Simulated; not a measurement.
# Run report: Cd27Te27N (charge −1), single-point calculation (part 1 of 3)

- system: Cd27Te27N (defect cell, 55 atoms in the cell, total charge −1)
- method: DFT PBE, scalar-relativistic, plane waves, PAW, spin-polarised

The structure derives from an entry of the Crystallography Open Database.

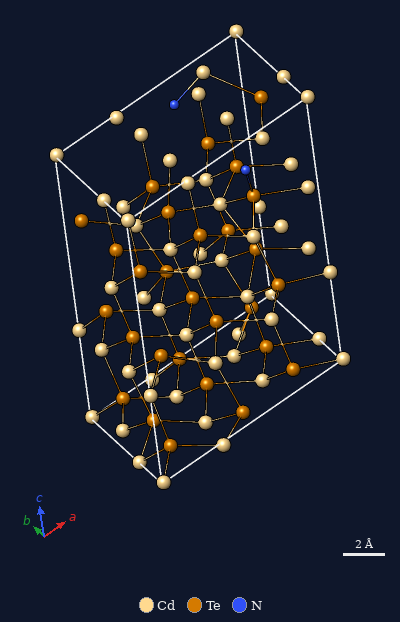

*The structure (ball-and-stick view of the cell of the calculation, seen slightly off an axis). An atom can appear more than once, as a periodic image.*

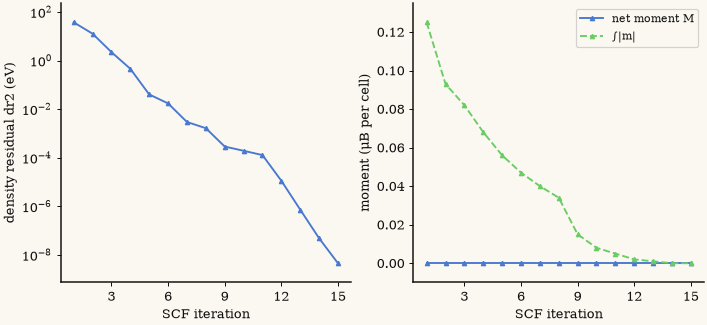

*Convergence of the self-consistent field: density residual dr2 and magnetic moment against the SCF iteration.*

The residual falls at every step. The net moment stays at 0.0 μB per cell, and ∫|m| falls to zero.

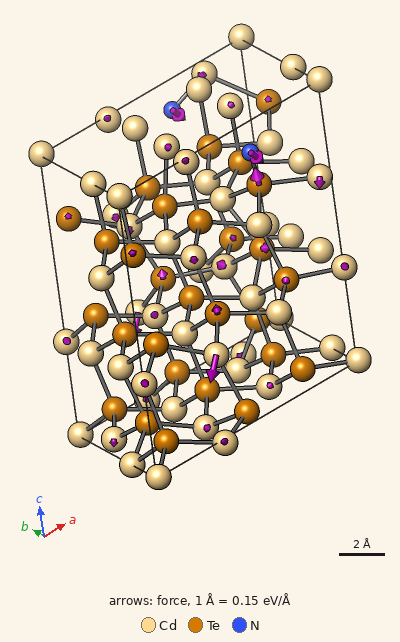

*Forces on the atoms as pink arrows (ball-and-stick view of the cell of the calculation, seen slightly off an axis); the smallest are left out.*

The largest act on Cd11 (0.20 eV/Å); N55 (0.16 eV/Å); Te48 (0.14 eV/Å); Cd3 (0.09 eV/Å), among others. Atoms are counted from 1 in the order of the input and aren't labelled in the picture. The geometry is not a stationary point of this energy.

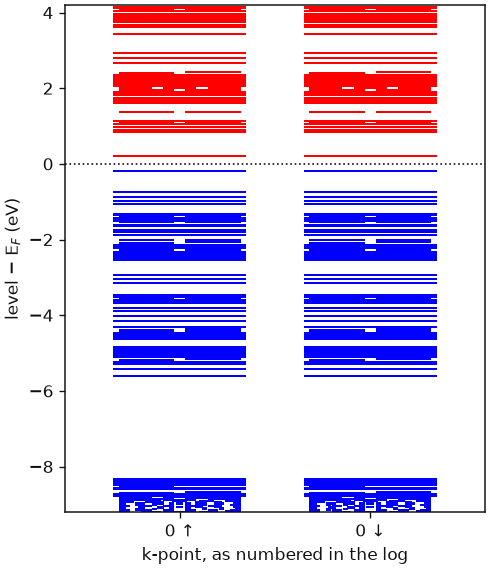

*Kohn–Sham levels near the Fermi level (dotted) at the few k-points that the log prints; levels within 0.02 eV of each other stand side by side.*

Among these points the highest filled and lowest empty levels are 0.40 eV apart, which is the gap on the mesh.

The input and output of the run follow.

## The input
```yaml
crystal:
  lattice:
    - [0.0, 9.615, 9.615]
    - [9.615, 0.0, 9.615]
    - [9.615, 9.615, 0.0]
  atoms:
    - { symbol: Cd, position: [0.0066014334, -0.0081613615, 0.0039952667] }
    - { symbol: Cd, position: [0.0031975394, 0.0001629101, 0.3343924579] }
    - { symbol: Cd, position: [-0.0377674131, 0.0420465786, 0.6672234254] }
    - { symbol: Cd, position: [0.0051312385, 0.3280452042, -0.0024143424] }
    - { symbol: Cd, position: [0.0078020738, 0.3093311573, 0.3463049181] }
    - { symbol: Cd, position: [-0.0093632293, 0.3518832071, 0.6647327708] }
    - { symbol: Cd, position: [0.0334507126, 0.6164493764, 0.0333649605] }
    - { symbol: Cd, position: [-0.0029469506, 0.6644471503, 0.3464193561] }
    - { symbol: Cd, position: [-0.0291547093, 0.6927055874, 0.6876553304] }
    - { symbol: Cd, position: [0.3438953999, 0.0124339534, -0.0176757015] }
    - { symbol: Cd, position: [0.3576160561, 0.006324621, 0.2903679678], spin: 0.07 }
    - { symbol: Cd, position: [0.3187493774, 0.0191840404, 0.6515565031] }
    - { symbol: Cd, position: [0.3661991758, 0.3204207142, -0.018900846] }
    - { symbol: Cd, position: [0.3359876329, 0.3394499751, 0.3253926746] }
    - { symbol: Cd, position: [0.3201023277, 0.3580170532, 0.6536463744] }
    - { symbol: Cd, position: [0.3475820579, 0.6673011902, 0.0019537057] }
    - { symbol: Cd, position: [0.3232150282, 0.6782358203, 0.3420374854] }
    - { symbol: Cd, position: [0.2770050201, 0.7238214535, 0.673956173] }
    - { symbol: Cd, position: [0.773123374, -0.1240675111, -0.0127529813], spin: 0.2 }
    - { symbol: Cd, position: [0.6670245694, -0.0161898892, 0.3167422547] }
    - { symbol: Cd, position: [0.6503937453, 0.0424534706, 0.6258972295] }
    - { symbol: Cd, position: [0.6783599129, 0.2977384157, -0.0001744665] }
    - { symbol: Cd, position: [0.6708656913, 0.3338271608, 0.3149014908] }
    - { symbol: Cd, position: [0.6150950061, 0.391072941, 0.6796452545] }
    - { symbol: Cd, position: [0.665494755, 0.6592412803, 0.0091715283] }
    - { symbol: Cd, position: [0.6559557158, 0.6193192742, 0.3885956488] }
    - { symbol: Cd, position: [0.6546996329, 0.6910623119, 0.6785951457] }
    - { symbol: Te, position: [0.0934654538, 0.0767274779, 0.0819366308] }
    - { symbol: Te, position: [0.1022694467, 0.0585326844, 0.4259226571] }
    - { symbol: Te, position: [0.0682554249, 0.1006500304, 0.7520607217] }
    - { symbol: Te, position: [0.1169410938, 0.3682200364, 0.0948115426] }
    - { symbol: Te, position: [0.0844260633, 0.4140014838, 0.4153829518] }
    - { symbol: Te, position: [0.0685073462, 0.4414784438, 0.7484759038] }
    - { symbol: Te, position: [0.095681376, 0.7385477164, 0.0954163051] }
    - { symbol: Te, position: [0.07278557, 0.7492650314, 0.4365003103] }
    - { symbol: Te, position: [0.0213528988, 0.7843395185, 0.7978475104] }
    - { symbol: Te, position: [0.4839775147, 0.0708575576, 0.0266763474], spin: 0.2 }
    - { symbol: Te, position: [0.4171408413, 0.0889488819, 0.4000662011] }
    - { symbol: Te, position: [0.4008802912, 0.1079155928, 0.7321427142] }
    - { symbol: Te, position: [0.4288177928, 0.4146225773, 0.0744032036] }
    - { symbol: Te, position: [0.4196304305, 0.4282240946, 0.4037843099] }
    - { symbol: Te, position: [0.3686322158, 0.4683992008, 0.7449336229] }
    - { symbol: Te, position: [0.4170184176, 0.7601155085, 0.090289596] }
    - { symbol: Te, position: [0.4112499754, 0.7571129088, 0.4263777469] }
    - { symbol: Te, position: [0.4013776943, 0.7686516736, 0.7522422441] }
    - { symbol: Te, position: [0.7608665843, 0.0452184206, 0.0663807476] }
    - { symbol: Te, position: [0.7554735519, 0.0819262805, 0.3819814977] }
    - { symbol: Te, position: [0.7065217377, 0.1304371125, 0.733191407], spin: 0.2 }
    - { symbol: Te, position: [0.7549691405, 0.4071843587, 0.064895147] }
    - { symbol: Te, position: [0.7550706836, 0.3612395841, 0.449755903] }
    - { symbol: Te, position: [0.7376351177, 0.4371132058, 0.7536090622] }
    - { symbol: Te, position: [0.7821696954, 0.6422253283, 0.1436066483] }
    - { symbol: Te, position: [0.7457426726, 0.7353136931, 0.4306829184] }
    - { symbol: Te, position: [0.7208717077, 0.7909179698, 0.7613956168] }
    - { symbol: "N", position: [0.6436999303, 0.0032898494, 0.8930496445], spin: 0.11 }
magnetization:
  spin_polarized: true
total_charge: -1
basis:
  ecutwfc: 420
  fft_grid_basis: typed
kpoints:
  mp_grid: { grid: [1, 1, 1] }
hamiltonian:
  xc: pbe
  pseudopotentials: { kind: paw }
scf:
  occupations: { method: gaussian, width: 0.05 }
output:
  forces: true
  stress: false
  eigenvalues: true
  bader: true
  write_density: true
  volumetric_format: npy
  populations: true
```

Command:
```bash
dft run input.yaml --threads 8 --pin off --max-ram 16384MiB --backend cpu --events-out ev --progress --plain --runs-dir out
```

## What the program printed
```
Engine: dft, aarch64-unknown-linux-gnu
Pseudopotentials: kind: paw
Pseudopotential: Cd, paw, valence charge 20, recommended cutoff 420 eV (normal), Cd.paw
Pseudopotential: Te, paw, valence charge 16, recommended cutoff 420 eV (normal), Te.paw
Pseudopotential: N, paw, valence charge 5, recommended cutoff 420 eV (normal), N.paw
Functional definition: PBE
  parameter kappa = 0.804
  parameter beta = 0.06672455060314922
  exchange = pbe_x(kappa = kappa, mu = beta*pi^2/3)
  correlation = pbe_c(beta = beta)
Crystal: 55 atoms, lattice volume = 1777.779 Å³
Basis set: ecut = 420 eV, 34717 PW (Γ), exchange–correlation on 192×192×192 points (8 copies of the dense FFT grid, shifted against one another)
Bands: 588, of which v1, the nominal top of the filled ones, is band 489 counted from 1 (488 counted from 0)
Symmetry: 1 space group operations
Space group: P1 (ITA 1), of the structure as read, at distance tolerance 1.2e-4 Å
Magnetic group: BNS 1.1 (UNI 1), of the structure as read, at distance tolerance 1.2e-4 Å
k-points: 1
Non-local potential: Cd, projectors of the file, l = 0: 3, l = 1: 2, l = 2: 2, l = 3: 1
Non-local potential: Te, projectors of the file, l = 0: 2, l = 1: 2, l = 2: 2, l = 3: 2
Non-local potential: N, projectors of the file, l = 0: 2, l = 1: 2, l = 2: 1
PAW form: soft (Blöchl's): semilocal exchange-correlation on the pseudo side does not see the compensation charge
PAW one-centre angular grid: Cd, 590 points (default); XC on 64 Gauss nodes
PAW one-centre angular grid: Te, 590 points (default); XC on 64 Gauss nodes
PAW one-centre angular grid: N, 110 points (default); XC on 64 Gauss nodes
Initial density: superposition of atomic densities (chi_scale 0.1, normalization cell, long waves kept (reshape's long-wave potential 0.33 eV rms))
Starting moments: Σ|m| = 0.78 μB on 5 of 55 sites
Initial wavefunctions: pseudopotential atomic-orbital guess
Functional: x = pbe(κ = 0.804, μ = 0.2195149727645171), c = pbe(β = 0.06672455060314922)
```

Cost: the run behind this (55 atoms in its input) took 3.2 min on 8 threads of Arm Neoverse N1, with a peak memory of 5.1 GiB. The host was shared, and the program was a development build.
